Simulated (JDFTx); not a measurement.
# Run report: TiAl, geometry relaxation (part 3 of 3)

Continued. System: TiAl (P4/mmm, 2 atoms in the cell). Method: Kohn-Sham DFT of a periodic cell, PBE, PseudoDojo-SR-PBE-0.5-standard, no spin polarisation (JDFTx 1.7.0 (patched build)); cutoff 1142.88 eV, 4×4×4 k-mesh, fermi-dirac of 0.05 eV. The structure derives from an entry of the Crystallography Open Database.

Geometry of the input (Å; fractional positions):
```
2.8373  0.0000  0.0000
0.0000  2.8373  0.0000
0.0000  0.0000  4.0591
Ti 0.0000  0.0000  0.0000
Al 0.5000  0.5000  0.5000
```

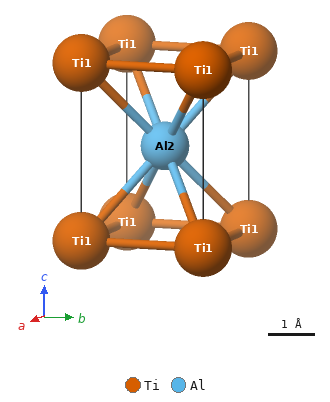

**Figure 1.** The geometry at step 5 of the log (ball-and-stick view of the cell of the calculation, seen slightly off an axis; atoms are numbered from 1 in the order of the input).

**The program's output, continued**
```
-------- Electronic minimization -----------
Will mix electronic density at each iteration.
	FillingsUpdate:  mu: +0.404503838  nElectrons: 15.000000
	FillingsUpdate:  mu: +0.403431980  nElectrons: 15.000000
SCF: Cycle:  0   F: -60.431654908932856   dF: -1.440e-05   |Residual|: 4.603e-04   |deigs|: 4.822e-06
	FillingsUpdate:  mu: +0.403541033  nElectrons: 15.000000
SCF: Cycle:  1   F: -60.431655559570800   dF: -6.506e-07   |Residual|: 1.638e-04   |deigs|: 1.679e-04
	FillingsUpdate:  mu: +0.403519097  nElectrons: 15.000000
[... 3 further cycles ...]
SCF: Cycle:  5   F: -60.431655616547935   dF: -8.999e-10   |Residual|: 1.894e-06   |deigs|: 7.419e-07
	FillingsUpdate:  mu: +0.403513830  nElectrons: 15.000000
SCF: Cycle:  6   F: -60.431655617159677   dF: -6.117e-10   |Residual|: 1.639e-06   |deigs|: 3.615e-07
SCF: Converged (|Delta E|<1.000000e-09 for 2 iters).

Setting wave functions to eigenvectors of Hamiltonian
# Lattice vectors:
R =
[      5.40856            0            0  ]
[            0      5.40856            0  ]
[            0            0      7.46556  ]
unit cell volume = 218.387

# Strain tensor in Cartesian coordinates:
[   0.00873652            0            0  ]
[            0   0.00873652            0  ]
[            0            0   -0.0267296  ]

# Stress tensor in Cartesian coordinates [Eh/a0^3]:
[  4.43278e-07            0            0  ]
[            0  4.43278e-07            0  ]
[            0            0  3.88022e-06  ]

# Ionic positions in cartesian coordinates:
ion Ti  -0.000000000000000  -0.000000000000000  -0.000000000024332 1
ion Al   2.704281362899631   2.704281362899631   3.732777710568302 1

# Forces in Cartesian coordinates:
force Ti  -0.000000000000000   0.000000000000000   0.000000000000000 1
force Al  -0.000000000000000  -0.000000000000000   0.000000000000000 1

# Energy components:
   Eewald =      -40.1254122542357194
       EH =       16.5701923597604832
     Eloc =      -53.6965984872844402
      Enl =        0.9160300932711399
      Exc =       -9.8485298510331383
 Exc_core =        1.2687400170272081
       KE =       24.4844296864278803
-------------------------------------
     Etot =      -60.4311484360665716
       TS =        0.0005071810931040
-------------------------------------
        F =      -60.4316556171596773

LatticeMinimize: Iter:   7  F: -60.431655617159677  |grad|_K:  1.421e-04  alpha:  1.000e+00  linmin:  1.821e-01

#--- Lowdin population analysis ---
# oxidation-state Ti +0.537
# oxidation-state Al -0.460

-------- Electronic minimization -----------
Will mix electronic density at each iteration.
	FillingsUpdate:  mu: +0.403513830  nElectrons: 15.000000
	FillingsUpdate:  mu: +0.403750010  nElectrons: 15.000000
SCF: Cycle:  0   F: -60.431655772195981   dF: -9.247e-07   |Residual|: 1.496e-04   |deigs|: 3.932e-07
	FillingsUpdate:  mu: +0.403718148  nElectrons: 15.000000
SCF: Cycle:  1   F: -60.431655857631185   dF: -8.544e-08   |Residual|: 4.541e-05   |deigs|: 4.953e-05
	FillingsUpdate:  mu: +0.403723339  nElectrons: 15.000000
[... 2 further cycles ...]
SCF: Cycle:  4   F: -60.431655864338339   dF: -2.809e-10   |Residual|: 2.342e-06   |deigs|: 1.151e-07
	FillingsUpdate:  mu: +0.403723789  nElectrons: 15.000000
SCF: Cycle:  5   F: -60.431655864456275   dF: -1.179e-10   |Residual|: 9.583e-07   |deigs|: 5.835e-07
SCF: Converged (|Delta E|<1.000000e-09 for 2 iters).

Setting wave functions to eigenvectors of Hamiltonian
# Lattice vectors:
R =
[      5.40859            0            0  ]
[            0      5.40859            0  ]
[            0            0      7.46243  ]
unit cell volume = 218.297

# Strain tensor in Cartesian coordinates:
[   0.00874227            0            0  ]
[            0   0.00874227            0  ]
[            0            0   -0.0271377  ]

# Stress tensor in Cartesian coordinates [Eh/a0^3]:
[ -5.81567e-07            0            0  ]
[            0 -5.81567e-07            0  ]
[            0            0  1.50405e-06  ]

# Ionic positions in cartesian coordinates:
ion Ti  -0.000000000000000  -0.000000000000000  -0.000000000024322 1
ion Al   2.704296763591464   2.704296763591464   3.731212657951710 1

# Forces in Cartesian coordinates:
force Ti   0.000000000000000   0.000000000000000   0.000000000000000 1
force Al  -0.000000000000000  -0.000000000000000   0.000000000000000 1

# Energy components:
   Eewald =      -40.1328215021595582
       EH =       16.5659131051085105
     Eloc =      -53.6853680214425069
      Enl =        0.9160975148410712
      Exc =       -9.8487962299451404
 Exc_core =        1.2687400155029713
       KE =       24.4850862167735244
-------------------------------------
     Etot =      -60.4311489013211229
       TS =        0.0005069631351485
-------------------------------------
        F =      -60.4316558644562747

LatticeMinimize: Iter:   8  F: -60.431655864456275  |grad|_K:  6.194e-05  alpha:  1.000e+00  linmin: -8.864e-01

#--- Lowdin population analysis ---
# oxidation-state Ti +0.537
# oxidation-state Al -0.459

-------- Electronic minimization -----------
Will mix electronic density at each iteration.
	FillingsUpdate:  mu: +0.403723789  nElectrons: 15.000000
	FillingsUpdate:  mu: +0.403761844  nElectrons: 15.000000
SCF: Cycle:  0   F: -60.431655911740009   dF: -2.423e-07   |Residual|: 4.887e-05   |deigs|: 9.776e-08
	FillingsUpdate:  mu: +0.403753160  nElectrons: 15.000000
SCF: Cycle:  1   F: -60.431655932662657   dF: -2.092e-08   |Residual|: 1.896e-05   |deigs|: 1.361e-05
	FillingsUpdate:  mu: +0.403754149  nElectrons: 15.000000
SCF: Cycle:  2   F: -60.431655934609175   dF: -1.947e-09   |Residual|: 9.308e-06   |deigs|: 1.646e-06
	FillingsUpdate:  mu: +0.403754273  nElectrons: 15.000000
SCF: Cycle:  3   F: -60.431655935271841   dF: -6.627e-10   |Residual|: 2.088e-06   |deigs|: 7.563e-07
	FillingsUpdate:  mu: +0.403754418  nElectrons: 15.000000
SCF: Cycle:  4   F: -60.431655935439252   dF: -1.674e-10   |Residual|: 1.554e-06   |deigs|: 1.933e-07
SCF: Converged (|Delta E|<1.000000e-09 for 2 iters).

Setting wave functions to eigenvectors of Hamiltonian
# Lattice vectors:
R =
[       5.4091            0            0  ]
[            0       5.4091            0  ]
[            0            0      7.46078  ]
unit cell volume = 218.29

# Strain tensor in Cartesian coordinates:
[    0.0088365            0            0  ]
[            0    0.0088365            0  ]
[            0            0   -0.0273525  ]

# Stress tensor in Cartesian coordinates [Eh/a0^3]:
[ -3.64578e-07            0            0  ]
[            0 -3.64578e-07            0  ]
[            0            0  6.42903e-07  ]

# Ionic positions in cartesian coordinates:
ion Ti  -0.000000000000000  -0.000000000000000  -0.000000000024316 1
ion Al   2.704549396574241   2.704549396574241   3.730388941154210 1

# Forces in Cartesian coordinates:
force Ti   0.000000000000000   0.000000000000000   0.000000000000000 1
force Al   0.000000000000000   0.000000000000000   0.000000000000000 1

# Energy components:
   Eewald =      -40.1347169098202770
       EH =       16.5642649445852186
     Eloc =      -53.6818585465411005
      Enl =        0.9160919735968087
      Exc =       -9.8488161892751069
 Exc_core =        1.2687400127891648
       KE =       24.4851458045793287
-------------------------------------
     Etot =      -60.4311489100859660
       TS =        0.0005070253532860
-------------------------------------
        F =      -60.4316559354392524

LatticeMinimize: Iter:   9  F: -60.431655935439252  |grad|_K:  2.978e-05  alpha:  1.000e+00  linmin: -9.907e-01
LatticeMinimize: Converged (|Delta F|<1.000000e-06 for 2 iters).

#--- Lowdin population analysis ---
# oxidation-state Ti +0.537
# oxidation-state Al -0.459

Dumping 'run.eigStats' ...
	eMin: -1.674613 at state 0 ( [ +0.000000 +0.000000 +0.000000 ] spin 0 )
	HOMO: +0.400375 at state 15 ( [ +0.500000 +0.500000 +0.000000 ] spin 0 )
	mu  : +0.403754
	LUMO: +0.405711 at state 10 ( [ +0.250000 +0.250000 +0.250000 ] spin 0 )
	eMax: +0.767185 at state 2 ( [ +0.000000 +0.000000 +0.500000 ] spin 0 )
	HOMO-LUMO gap: +0.005335
	Optical gap  : +0.020815 at state 10 ( [ +0.250000 +0.250000 +0.250000 ] spin 0 )
Done!
```

**Trajectory as extended XYZ (Å, eV, eV/Å), 10 frames, from step=0 to step=9**
```
2
Lattice="2.8373 0.0000 0.0000 0.0000 2.8373 0.0000 0.0000 0.0000 4.0591" Properties=species:S:1:pos:R:3:forces:R:3 step=0 energy=-1644.42276
Ti    0.0000    0.0000    0.0000    0.0000   0.0000   0.0000
Al    1.4186    1.4186    2.0295    0.0000   0.0000   0.0000
2
Lattice="2.8373 0.0000 0.0000 0.0000 2.8373 0.0000 0.0000 0.0000 4.0529" Properties=species:S:1:pos:R:3:forces:R:3 step=1 energy=-1644.42347
Ti    0.0000    0.0000    0.0000    0.0000   0.0000   0.0000
Al    1.4186    1.4186    2.0265    0.0000   0.0000   0.0000
2
Lattice="2.8388 0.0000 0.0000 0.0000 2.8388 0.0000 0.0000 0.0000 4.0186" Properties=species:S:1:pos:R:3:forces:R:3 step=2 energy=-1644.42613
Ti    0.0000    0.0000    0.0000    0.0000   0.0000   0.0000
Al    1.4194    1.4194    2.0093    0.0000   0.0000   0.0000
2
Lattice="2.8474 0.0000 0.0000 0.0000 2.8474 0.0000 0.0000 0.0000 4.0030" Properties=species:S:1:pos:R:3:forces:R:3 step=3 energy=-1644.42731
Ti    0.0000    0.0000    0.0000    0.0000   0.0000   0.0000
Al    1.4237    1.4237    2.0015    0.0000   0.0000   0.0000
2
Lattice="2.8510 0.0000 0.0000 0.0000 2.8510 0.0000 0.0000 0.0000 3.9810" Properties=species:S:1:pos:R:3:forces:R:3 step=4 energy=-1644.42824
Ti    0.0000    0.0000    0.0000    0.0000   0.0000   0.0000
Al    1.4255    1.4255    1.9905    0.0000   0.0000   0.0000
2
Lattice="2.8595 0.0000 0.0000 0.0000 2.8595 0.0000 0.0000 0.0000 3.9648" Properties=species:S:1:pos:R:3:forces:R:3 step=5 energy=-1644.42889
Ti    0.0000    0.0000    0.0000    0.0000   0.0000   0.0000
Al    1.4297    1.4297    1.9824    0.0000   0.0000   0.0000
2
Lattice="2.8589 0.0000 0.0000 0.0000 2.8589 0.0000 0.0000 0.0000 3.9505" Properties=species:S:1:pos:R:3:forces:R:3 step=6 energy=-1644.42906
Ti    0.0000    0.0000    0.0000    0.0000   0.0000   0.0000
Al    1.4295    1.4295    1.9752    0.0000   0.0000   0.0000
2
Lattice="2.8621 0.0000 0.0000 0.0000 2.8621 0.0000 0.0000 0.0000 3.9506" Properties=species:S:1:pos:R:3:forces:R:3 step=7 energy=-1644.42912
Ti    0.0000    0.0000    0.0000    0.0000   0.0000   0.0000
Al    1.4310    1.4310    1.9753    0.0000   0.0000   0.0000
2
Lattice="2.8621 0.0000 0.0000 0.0000 2.8621 0.0000 0.0000 0.0000 3.9489" Properties=species:S:1:pos:R:3:forces:R:3 step=8 energy=-1644.42913
Ti    0.0000    0.0000    0.0000    0.0000   0.0000   0.0000
Al    1.4311    1.4311    1.9745    0.0000   0.0000   0.0000
2
Lattice="2.8624 0.0000 0.0000 0.0000 2.8624 0.0000 0.0000 0.0000 3.9481" Properties=species:S:1:pos:R:3:forces:R:3 step=9 energy=-1644.42913
Ti    0.0000    0.0000    0.0000    0.0000   0.0000   0.0000
Al    1.4312    1.4312    1.9740    0.0000   0.0000   0.0000
```

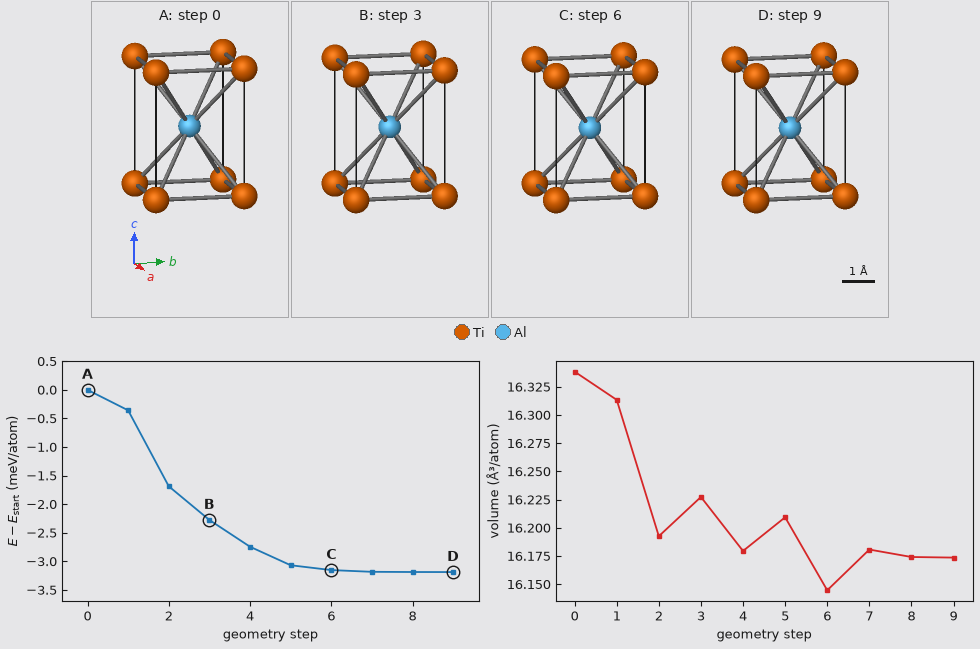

**Figure 2.** Frames of the relaxation (ball-and-stick view of the cell of the calculation, seen slightly off an axis) above the curves, on which the letters mark them (steps are counted from 0).

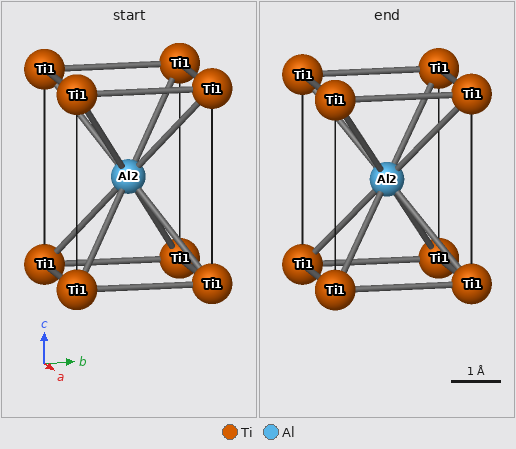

**Figure 3.** Before (left) and after (right) the relaxation, at one scale (ball-and-stick view of the cell of the calculation, seen slightly off an axis). The atoms keep their places relative to the cell (all moves are under 0.005 Å). The volume changes by −1.0 %, with a = b 2.837 → 2.862 Å (+0.9 %), c 4.059 → 3.948 Å (−2.7 %). Distances before and after: Ti1–Al2 2.854 → 2.827 Å, Ti1–Ti1 2.837 → 2.862 Å, Al2–Al2 2.837 → 2.862 Å. The space group stays P4/mmm (No. 123). After 9 geometry steps the energy has fallen by 3.2 meV per atom. All forces vanish by symmetry, so only the cell relaxes. (Atoms are counted from 1 in the order of the input.)

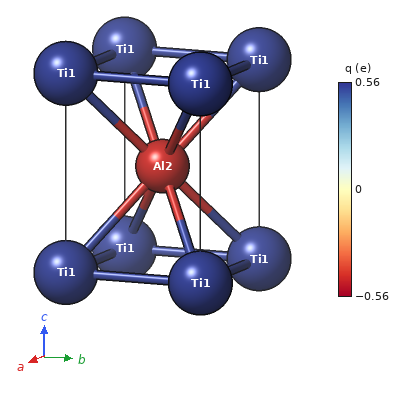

**Figure 4.** Löwdin charges, as the colour of each atom (ball-and-stick view of the cell of the calculation, seen slightly off an axis; atoms are numbered from 1 in the order of the input). By element: Ti +0.54 and Al −0.46 e.

**Results in brief**

```csv
quantity,value
outcome,converged
space group (tolerance 0.01 Å),P4/mmm (123)
electrons treated,15
free energy,−1644.4291 eV
Fermi energy,10.987 eV
gap on the k-point mesh,none (metallic)
pressure,0.00 GPa
final volume,32.35 Å³
largest force (length of the vector) at the end,under 0.001 eV/Å
final cell,"a = 2.862 Å, b = 2.862 Å, c = 3.948 Å, α = 90.00°, β = 90.00°, γ = 90.00°"
hardware,"1 thread of Intel Xeon (Granite Rapids), 32 GiB of memory available, shared host"
```

Points of doubt noted for this run: coarse mesh. The k-point mesh may be coarse for a cell of this size, so the results may not be converged.
